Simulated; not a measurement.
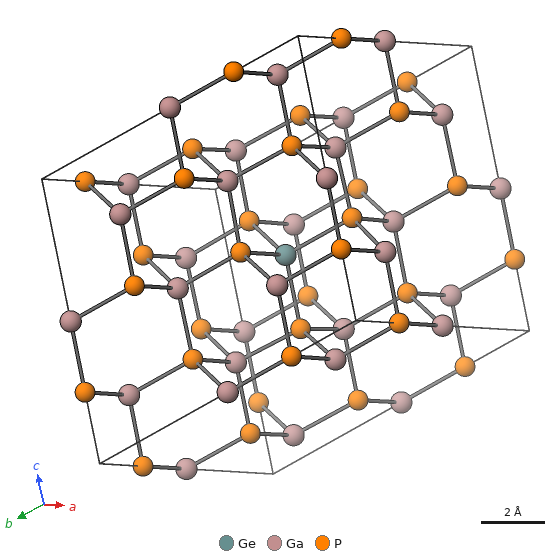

View from a general direction, drawn as a ball-and-stick model. The supercell is drawn as a box. The host is GaP, in a cell of 32 sites, and the cell carries a charge of -1.

Name the defect and give its surroundings.

Answer. Germanium on a gallium site (a substitutional impurity). It is bonded to four P in a tetrahedral arrangement at about 2.5 Å.

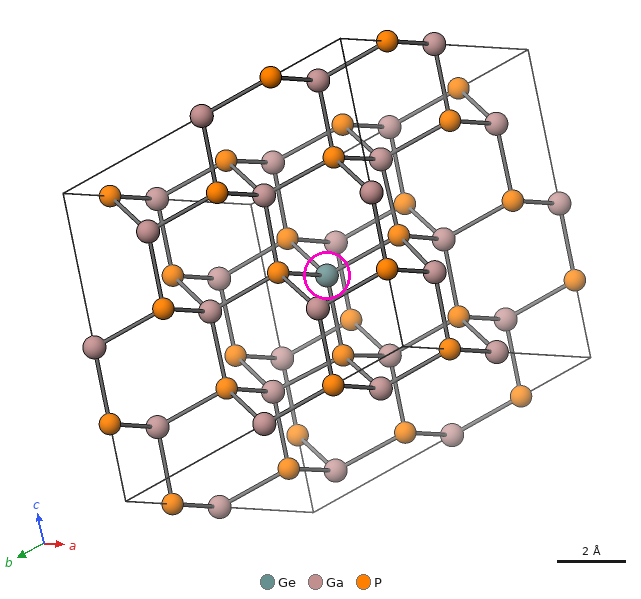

The same cell with a ring at the defect's site.

The atoms were relaxed in the host's cell with DFT PBE, scalar-relativistic, plane waves, PAW.

A run of the PBE relaxation behind this (32 atoms in its input) needed 46 s of wall time on 4 threads of Arm Neoverse V1, with a peak memory of 1.4 GiB. The machine was shared, so the time is rough. The program was a development build.
